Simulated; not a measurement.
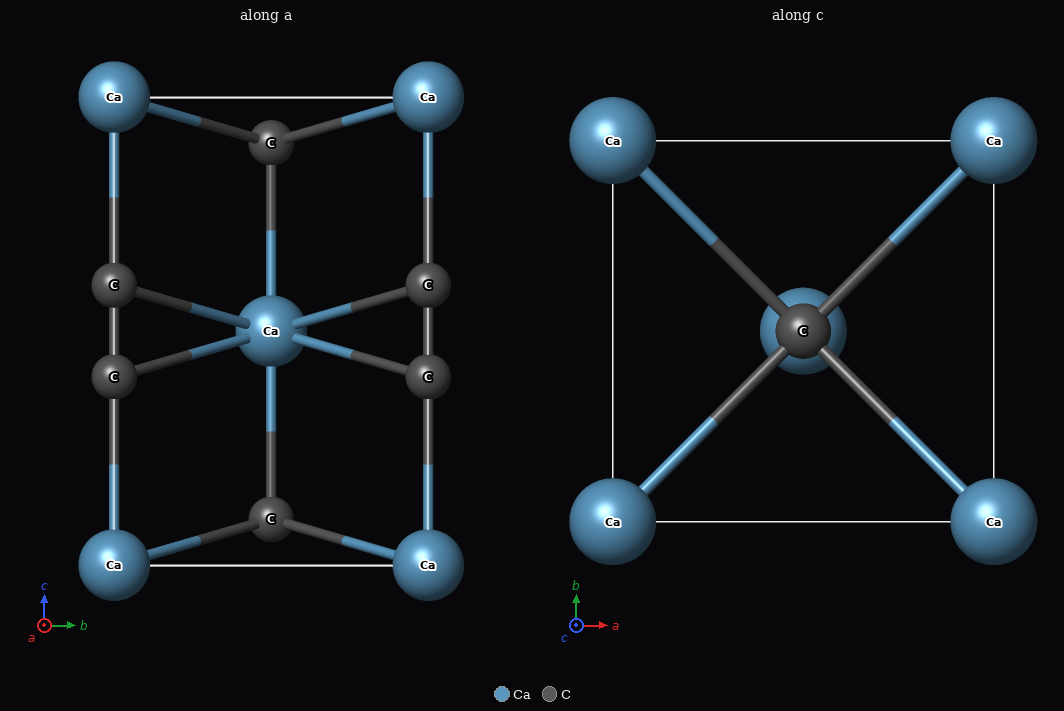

Drawn in the ball-and-stick manner and seen along the a axis and along the c axis. The conventional unit cell is outlined; an atom on or near a face, edge or corner is repeated at each equivalent position.

CaC2, space group I4/mmm (No. 139), a = 3.87 Å, b = 3.87 Å, c = 5.76 Å, α = 90.00°, β = 90.00°, γ = 90.00°.

Theory: DFT LDA, scalar-relativistic, plane waves, PAW. Numerical settings: a 420 eV plane-wave basis, k-points about 0.23 Å⁻¹ apart, Gaussian smearing of 0.05 eV, no spin polarisation.

What is the band gap, if any?

A semiconductor at this level, with a gap of 1.39 eV on the k-mesh (the true edges may lie between mesh points, so the gap can be somewhat smaller).

What is the pressure at this volume?

The computed pressure is 24.6 GPa (compressed: it would expand). The stress isn't hydrostatic: its largest component is 80.7 GPa in size.

Its origin is a structure listed in the Materials Project. The cell was then strained or its atoms displaced on purpose. It was run through an electronic-structure code as a DFT input.

At this level of theory the cell isn't at rest (compressed, at 25 GPa and forces up to 13.0 eV/Å), so its distances can differ from those at equilibrium, the more so the softer the solid.

The LDA single point behind this (3 atoms in its input) needed 3.1 s on one thread (processor not recorded). The program was a development build.
